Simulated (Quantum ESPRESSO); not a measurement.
System: SnO₂, space group R-3m, 3 atoms in the primitive cell.

```cif
data_structure
_symmetry_space_group_name_H-M 'P 1'
_symmetry_Int_Tables_number 1
_cell_length_a 5.1510
_cell_length_b 5.1510
_cell_length_c 5.1510
_cell_angle_alpha 36.594
_cell_angle_beta 36.594
_cell_angle_gamma 36.594
_cell_volume 43.49
loop_
_atom_site_label
_atom_site_type_symbol
_atom_site_fract_x
_atom_site_fract_y
_atom_site_fract_z
_atom_site_occupancy
Sn1 Sn 0.50000 0.50000 0.50000 1
O1 O 0.76283 0.76283 0.76283 1
O2 O 0.23717 0.23717 0.23717 1
```

Level of theory: LDA, GBRV 1.5 LDA, no spin polarisation, no spin-orbit coupling, 10×10×10 k mesh, 925 eV cutoff; code Quantum ESPRESSO 7.5.

What does the calculation give for the electronic structure? The path is Γ–L–B1|B–Z–Γ–X|Q–F|P1–Z|L–P.

The bands leave a gap. The gap along this path is 1.77 eV and indirect, from the valence-band top between Γ and X to the conduction-band bottom at Γ; the smallest direct gap is 1.89 eV, at Γ. The top valence band spans 0.9 eV and the lowest conduction band 4.1 eV. The direct gaps are 5.12 eV at P, 3.90 eV at Z and 1.89 eV at Γ.

LDA, GGA and most meta-GGA functionals understate gaps. The cell is at −9 GPa in this functional. The usual form of SnO2 is rutile. In reduced coordinates of the cell that was run, L is (0.5, 0, 0), B1 is (0.5, 0.192, −0.192), B is (0.808, 0.5, 0.192), Z is (0.5, 0.5, 0.5), X is (0.346, 0, −0.346), Q is (0.654, 0.346, 0), F is (0.5, 0.5, 0), P1 is (0.654, 0.654, 0.192) and P is (0.808, 0.346, 0.346).

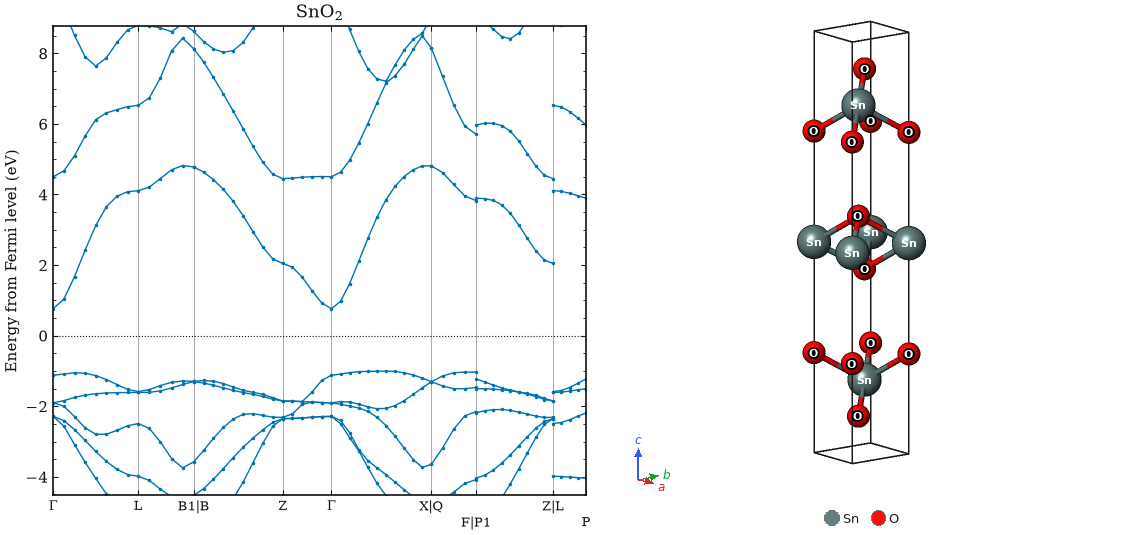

Band structure, beside the structure. Energies are counted from the Fermi level.

Run time: the LDA band structure behind this (3 atoms in its input) took 2.2 min of wall time on 2 MPI ranks of Intel Xeon Platinum 8488C (Sapphire Rapids). The host was shared, so the time is rough.
